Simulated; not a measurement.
Structure data:

```xyz
6
Lattice="3.1113 0.0000 0.0000 -1.5556 2.6944 0.0000 0.0000 0.0000 7.6210" Properties=species:S:1:pos:R:3 pbc="T T T"
Nb    1.5556    0.8981    6.2309
C     1.5556    0.8981    2.5403
Nb    0.0000    1.7963    1.1502
C     0.0000    1.7963    5.0807
Nb    0.0000    0.0000    3.6905
C     0.0000    0.0000    0.0000
```

**Describe what this structure looks like.**

The material is NbC. The symmetry is that of R3m (No. 160), on a rhombohedral (trigonal R) lattice. The cell comprises 3 formula units: 3 Nb, 3 C. Each Nb has six C in a distorted octahedral arrangement at 2.13 to 2.27 Å. Around each C lie six Nb in a distorted octahedral arrangement at 2.13 to 2.27 Å. Some metal-metal contacts may not be counted. The bonds build a three-dimensional framework.

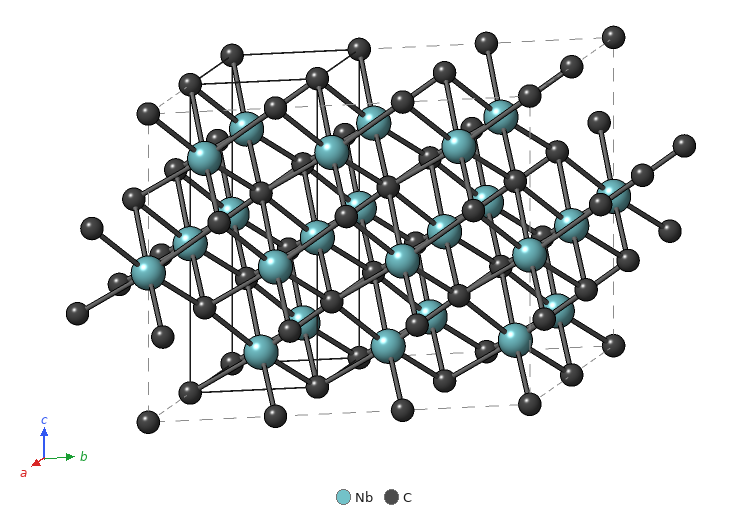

The figure gives a ball-and-stick picture of the atoms, viewed slightly off an axis. The structure is repeated 2×3×1 times; solid lines mark one conventional unit cell. Some neighbours outside the box are added. Colours: niobium teal, carbon dark grey.

The structure comes from a structure as deposited in the Crystallography Open Database. The cell was then strained or its atoms displaced on purpose. It was run through an electronic-structure code as a DFT input.

At this level of theory the cell isn't at rest (compressed, at 22 GPa and force components up to 0.9 eV/Å), so its distances can differ from those at equilibrium, the more so the softer the solid.

Run time: the run behind this (2 atoms in its input) needed 6.6 s on one thread (processor not recorded). The program was a development build.
